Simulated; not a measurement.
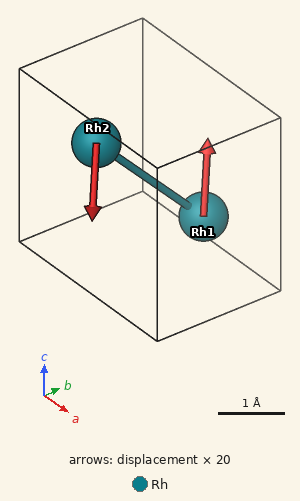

A relaxation of crystalline Rh (set up in P-1). The starting structure is drawn; red arrows show the displacements, 20 times their true length.

A ball-and-stick model of the cell of the calculation, reduced to other axes, seen slightly off an axis. Lengths and directions refer to the drawn axes.

Case: all atoms moved at random, sigma 0.05 Å for each component; relaxed back.

These are results of DFT r2SCAN, scalar-relativistic, plane waves, PAW, not measurements.

Input file:
```yaml
crystal:
  lattice:
    - [2.7036431846, 0.0, 0.0]
    - [-1.3518215923, 2.3414236806, 0.0]
    - [0.0, 0.0, 4.3486172236]
  atoms:
    - { symbol: Rh, position: [0.6442652286, 0.3104014523, 0.7488308269] }
    - { symbol: Rh, position: [0.3557347714, 0.6895985477, 0.2511691731] }
basis:
  ecutwfc: 500
kpoints:
  mp_grid: { grid: [12, 12, 8] }
hamiltonian:
  xc: r2scan
scf:
  occupations: { method: gaussian, width: 0.15 }
output:
  forces: true
  stress: true
  eigenvalues: true
relax:
  adjacent_minimum: "off"
  f_tol: 0.01
  max_steps: 80
  cell: { stress_tol: 0.1 }
```

Launched with:
```bash
dft run input.yaml --threads 1 --pin off --max-ram 2560MiB --backend cpu --events-out ev --progress --plain --runs-dir out
```

### Describe the change and its energy.

The largest moves relative to the cell, 0.061 Å, are those of Rh1 and Rh2. Rh1 goes along +c. The drawn cell changes at constant volume: a = c 2.704 → 2.701 Å (−0.1 %), b 4.349 → 4.357 Å (+0.2 %). Near-neighbour distances that change, for instance: Rh1–Rh2 2.608 → 2.679 Å, Rh1–Rh2 (another image) 2.748 → 2.679 Å, Rh1–Rh2 (another image) 2.689 → 2.679 Å. Within 0.06 Å the space group is P2_1/m at the start and P6_3/mmc at the end; at a tighter tolerance it can be lower. The energy falls by 31.2 meV per cell of the calculation in 3 accepted moves (4 points after the start). Largest force component: 0.44 eV/Å at the start, 0.00043 eV/Å at the end. The pressure goes from 0.67 to 0.03 GPa. The SCF was repeated once at an unchanged geometry on a basis and grid sized afresh for the cell, which shifted the energy by less than 0.05 meV per cell of the calculation at most.

The r2SCAN cell relaxation behind this (2 atoms in its input) took 2.4 min on one thread of Arm Neoverse V2, with a peak memory of 0.65 GiB. The host was shared with other jobs. The program was a development build.
